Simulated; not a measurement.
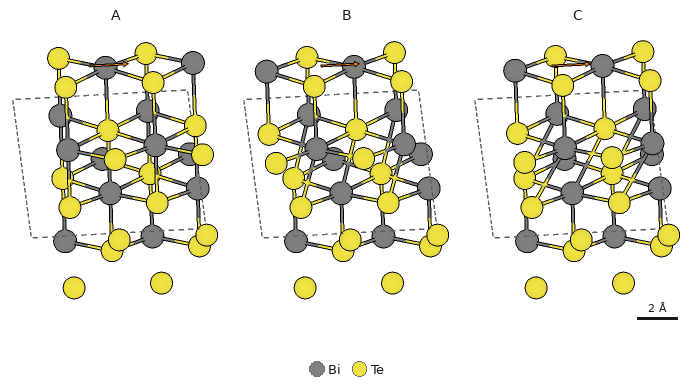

Solid Bi$_{2}$Te$_{3}$ (R-3m): the crystal above a cut along the (0 1 2) plane of the conventional cell (between a plane of Te below and one of Bi above, 0.85 Å apart) is slid rigidly by fractions of an in-plane lattice vector 4.45 Å long (a generalised stacking fault). One cut stands in each cell, which starts 11.2 Å high; nothing is relaxed, and the dashed outline marks the cut, the arrow on top the direction of slip. Style: ball-and-stick. Shown: the layers on both sides of the cut, obliquely from above.

These are results of DFT PBE, scalar-relativistic, plane waves, PAW, not measurements. (plane-wave cutoff 420 eV; k-point mesh 3 × 8 × 3; occupations gaussian; smearing width 0.05 eV; no spin polarisation). Energies (free energies at the smearing named) are counted from the relaxed crystal.

Rank the frames from lowest to highest energy.

Lowest first: A (the slip 0.00, 0 mJ/m²), B (the slip 0.20, 442 mJ/m²), C (the slip 0.40, 1657 mJ/m²). Over the whole scan: the curve starts and ends at zero, since a full lattice vector restores the crystal. Its highest computed point is 1657 mJ/m² at slip 0.40 and 0.60. The points are too sparse to place its extrema closely. Relaxation across the fault would lower the values.

Limits of the set-up: without a dispersion correction the spacing of layers or molecules that only dispersion holds together is unreliable.

Run times: 4 of the runs behind this (PBE single point; inputs of 15 atoms) needed 33 to 60 s of wall time each, on 2 threads of AMD EPYC 9R45 (Zen 5). Launch command: `dft run input.yaml --threads 2 --pin off --max-ram 5120MiB --backend cpu --events-out ev --progress --plain --runs-dir out`. The hosts were shared, and the program was a development build.
